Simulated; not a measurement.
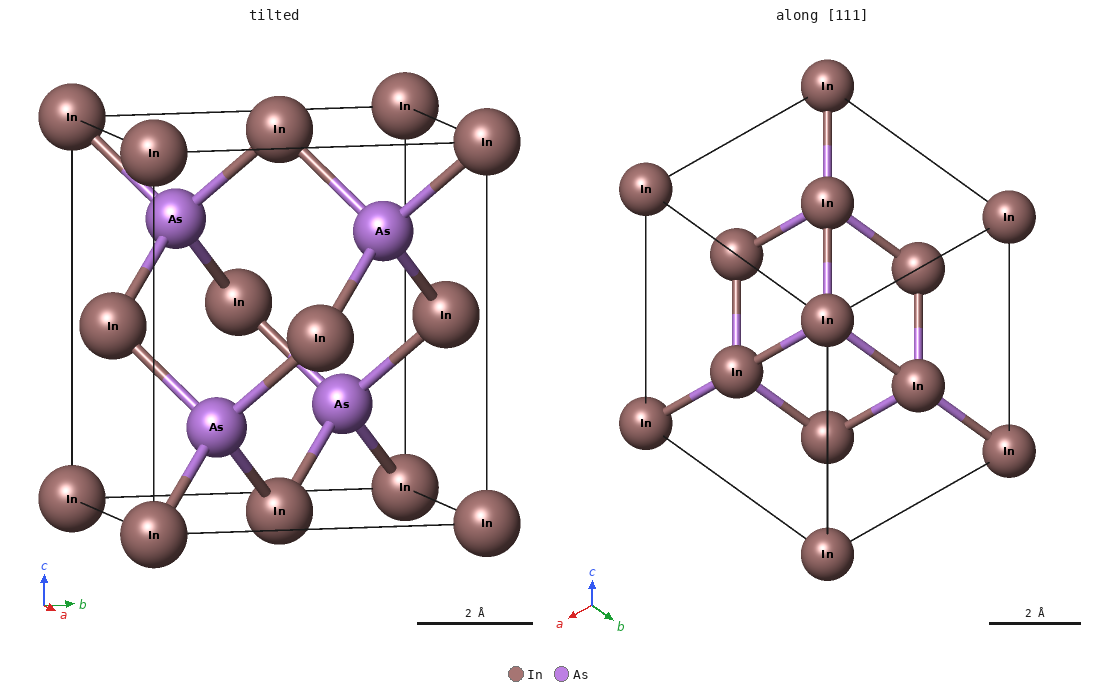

The figure gives a ball-and-stick picture of the atoms, viewed slightly off an axis and along [111]. The conventional unit cell is drawn as a box. Cell: a = 5.368 Å, b = 6.048 Å, c = 6.728 Å, α = 90.00°, β = 90.00°, γ = 90.00°.

Description:

Chemical formula InAs. The structure has F222 (No. 22) symmetry and a face-centred orthorhombic lattice. The cell comprises 4 formula units: 4 In, 4 As. Each In atom has four As in a distorted tetrahedral arrangement at about 2.6 Å around it. Each As atom has four In in a distorted tetrahedral arrangement at about 2.6 Å around it. The bonds build a three-dimensional framework.

The model was built from a structure as deposited in the Crystallography Open Database. The cell was then strained or its atoms displaced on purpose. It was run through an electronic-structure code as a DFT input.

The r2SCAN single point behind this (2 atoms in its input) took 59 s of wall time on one thread of Intel Xeon at 2.5 GHz (Skylake/Cascade Lake), with a peak memory of 0.65 GiB. The host was shared, so the time is rough. The program was a development build.
